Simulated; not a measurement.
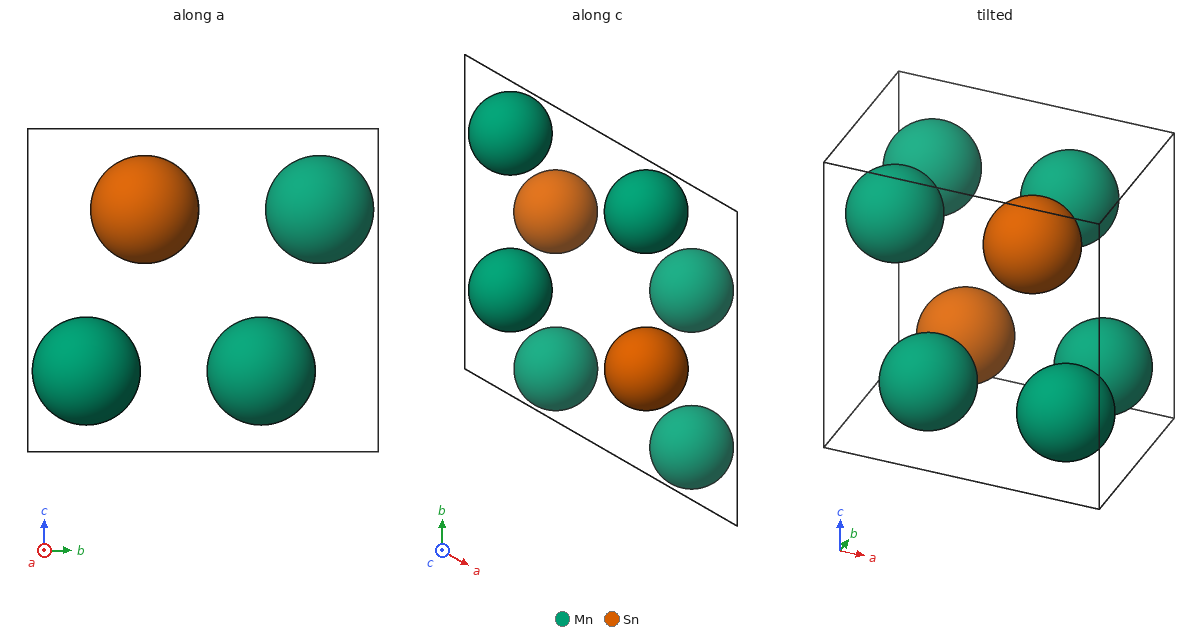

An orthographic spheres-only view of the structure, along the a axis, along the c axis and slightly off an axis. The lines enclose the conventional unit cell; boundary atoms appear with their images.

Q: Formula?

A: Mn₃Sn. The cell holds 6 Mn, 2 Sn, counting shared atoms by their share.

Q: Identify the Bravais lattice.

A: Primitive hexagonal.

Q: Give the space group.

A: P6_3/mmc (No. 194), with Mn on 6h and Sn on 2c.

Its origin is a structure as deposited in the Crystallography Open Database. Earlier steps of the study may have refined or changed the cell and positions. It was run through an electronic-structure code as a DFT input.

The run behind this (8 atoms in its input) needed 82 s (wall time) on one thread of Arm Neoverse V2, with a peak memory of 0.77 GiB. The host was shared, so the time is rough. The program was a development build.
